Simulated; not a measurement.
Read the following structure.

```
In Se
1.0
     3.95595    0.00000    0.00000
    -1.97797    3.42595    0.00000
     0.00000    0.00000   27.51570
In Se
6 9
Direct
  0.66667 0.33333 0.73350
  0.66667 0.33333 0.93317
  0.33333 0.66667 0.06683
  0.33333 0.66667 0.26650
  0.00000 0.00000 0.40016
  0.00000 0.00000 0.59984
  0.00000 0.00000 0.00000
  0.33333 0.66667 0.88435
  0.00000 0.00000 0.78232
  0.66667 0.33333 0.33333
  0.00000 0.00000 0.21768
  0.66667 0.33333 0.11565
  0.33333 0.66667 0.66667
  0.66667 0.33333 0.55102
  0.33333 0.66667 0.44898
```

Describe what this structure looks like.

The material is In2Se3. It belongs to space group R-3m (No. 166) and has a rhombohedral (trigonal R) lattice. One cell contains 6 In, 9 Se, 15 atoms in all. Each In atom has six Se in a distorted octahedral arrangement at 2.65 to 2.93 Å around it. Se takes two kinds of site: 3a with six In in a distorted octahedral arrangement at 2.93 Å; 6c with three In in a trigonal pyramidal arrangement at 2.65 Å. The bonds build In2Se3 layers parallel to (001).

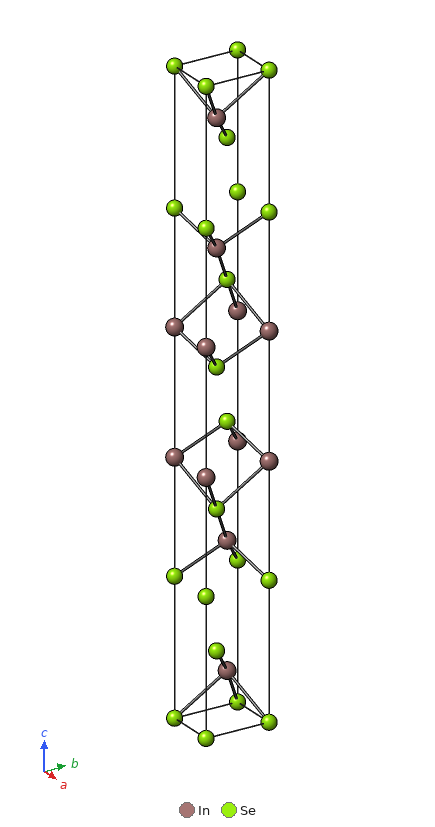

A ball-and-stick rendering, viewed slightly off an axis. The box is the conventional unit cell; atoms on or close to its faces, edges and corners are drawn wherever they repeat. Colours: indium brown, selenium green.

Origin of the cell: a structure listed in the Materials Project, with elements exchanged, so it need not be a known form of the compound. The picture shows the end point of a geometry optimisation with DFT PBEsol, scalar-relativistic, plane waves, PAW.

Run time: the PBEsol cell relaxation behind this (5 atoms in its input) took 3.3 min of wall time on 2 threads of Intel Xeon Platinum 8259CL (Skylake/Cascade Lake), with a peak memory of 1 GiB. Command: `dft run input.yaml --threads 2 --pin off --max-ram 5120MiB --backend cpu --events-out ev --progress --plain --runs-dir out`. The host was shared, and the program was a development build.
